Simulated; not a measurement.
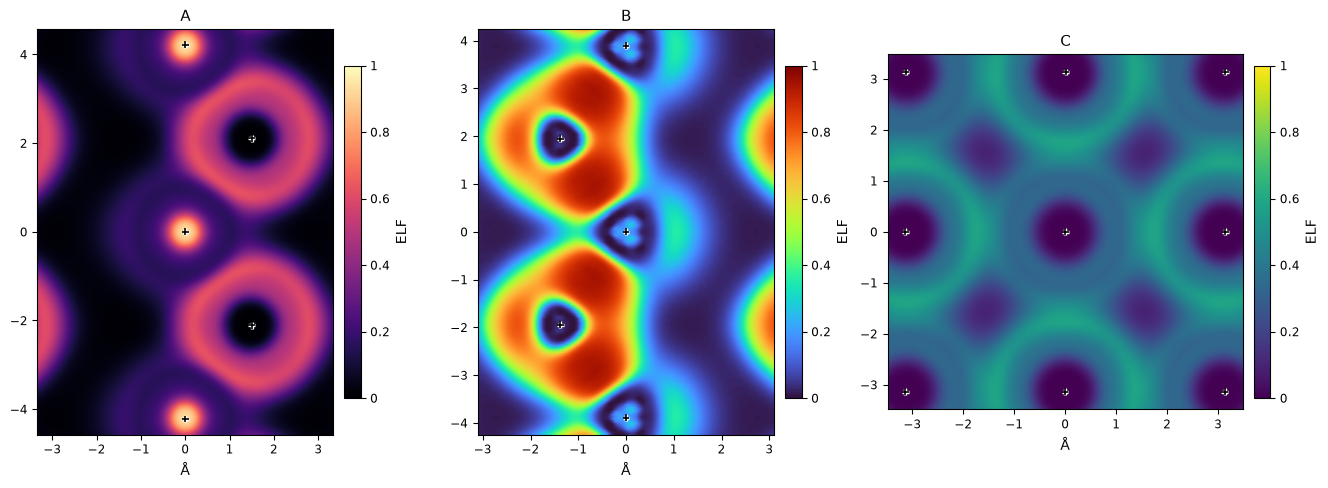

The ELF of 3 systems, each on a plane through atoms (crosses mark nuclei in the plane).

Level of theory: DFT PBE, scalar-relativistic, plane waves, PAW.

System 1: CuTe, the (101) plane of the conventional cell. Space group F-43m; started from the zincblende prototype, which need not be the ambient phase; changed on purpose from its base cell (volume × 1.040); the program warned that a starting moment wasn't kept; spin-polarised, but the moments vanished.

System 2: AlP, the (101) plane of the conventional cell. Space group F-43m; started from the AlP prototype.

System 3: SnSb, the (001) plane of the standardised cell. Space group R-3m; started from the SnSb prototype; changed on purpose from its base cell (volume × 1.040); computed without spin polarisation.

```
CELL_PARAMETERS angstrom
4.43242 -2.55906 3.62819
0.00000 5.11811 3.62819
-4.43242 -2.55906 3.62819
ATOMIC_POSITIONS crystal
Sn 0.00000 0.00000 0.00000
Sn 0.50000 0.00000 0.50000
Sn 0.00000 0.50000 0.50000
Sn 0.50000 0.50000 0.00000
Sb 0.00000 0.00000 0.50000
Sb 0.50000 0.00000 0.00000
Sb 0.00000 0.50000 0.00000
Sb 0.50000 0.50000 0.50000
```

Question: Which map belongs to which system?

Answer: Panel A is system 1, CuTe: the plane holds Cu and Te. Cu–Te (2.59 Å): the ELF is about 0.55 at the midpoint. Panel B is system 2, AlP: the plane holds Al and P. Al–P (2.38 Å): the ELF peaks at about 0.95 between the atoms, as expected for a covalent bond. Panel C is system 3, SnSb: the plane holds Sn and Sb. Sn–Sb (3.14 Å): the ELF is about 0.55 at the midpoint.

Wall-clock times with 2 atoms in the input: PBE fixed-volume relaxation, 4.1 s on 4 threads; PBE single point (2 runs), 8.9 to 11 s each on 2 threads. They ran on Arm Neoverse V2. Launch command of the longest: `dft run input.yaml --threads 2 --pin off --max-ram 2662MiB --backend cpu --events-out ev --progress --plain --runs-dir out`. Each time covers all that its run computed. The hosts were shared, and the program was a development build.
